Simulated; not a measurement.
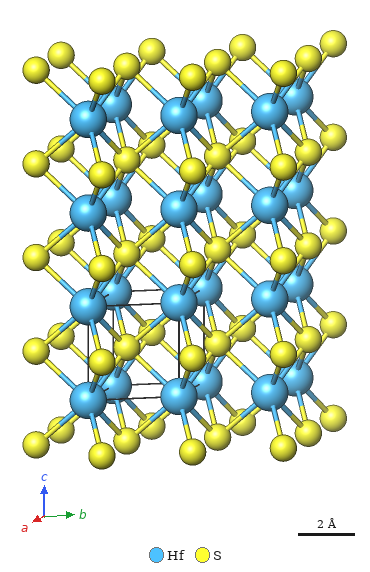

Crystalline HfS (set up in P-6m2), before the relaxation. The picture is a ball-and-stick view of the cell of the calculation, repeated 1 × 2 × 3 with one cell outlined, seen slightly off an axis.

The calculation used DFT PBE, scalar-relativistic, plane waves, PAW; settings changed.

Input
```yaml
crystal:
  lattice:
    - [3.38519595, 0.0, 0.0]
    - [-1.69259797, 2.93166569, 0.0]
    - [0.0, 0.0, 3.42923594]
  atoms:
    - { symbol: Hf, position: [0.0, 0.0, 0.0] }
    - { symbol: S, position: [0.66666667, 0.33333333, 0.5] }
basis:
  ecutwfc: 420
kpoints:
  mp_grid: { grid: [18, 18, 16] }
hamiltonian:
  xc: pbe
scf:
  occupations: { method: gaussian, width: 0.05 }
output:
  forces: true
  eigenvalues: true
  stress: true
relax:
  adjacent_minimum: "off"
  f_tol: 0.01
  max_steps: 80
  cell: { stress_tol: 0.05 }
```

Command:
```bash
dft run input.yaml --threads 1 --pin off --max-ram 2560MiB --backend cpu --events-out ev --progress --plain --runs-dir out
```

What does the optimiser find from here?

The atoms keep their places relative to the cell (all moves are under 0.005 Å). Cell: a = b 3.385 → 3.398 Å (+0.4 %), c 3.429 → 3.452 Å (+0.7 %). Volume +1.4 %. Near-neighbour distances that change, for instance: Hf1–Hf1 3.429 → 3.452 Å, Hf1–S2 2.600 → 2.613 Å, Hf1–Hf1 (another image) 3.385 → 3.398 Å. The space group stays P-6m2 (No. 187). The energy falls by 3.5 meV per cell of the calculation in 3 accepted moves (4 points after the start). All forces vanish by symmetry, so only the cell relaxes. The pressure goes from 2.23 to 0.00 GPa. At 1 point the geometry stayed and the basis and grid were re-selected for the new cell (energy shift of 0.1 meV per cell of the calculation at most each time). Cost: 2 min on 1 thread of Arm Neoverse V1, with other jobs on the host, peak memory 0.52 GiB.
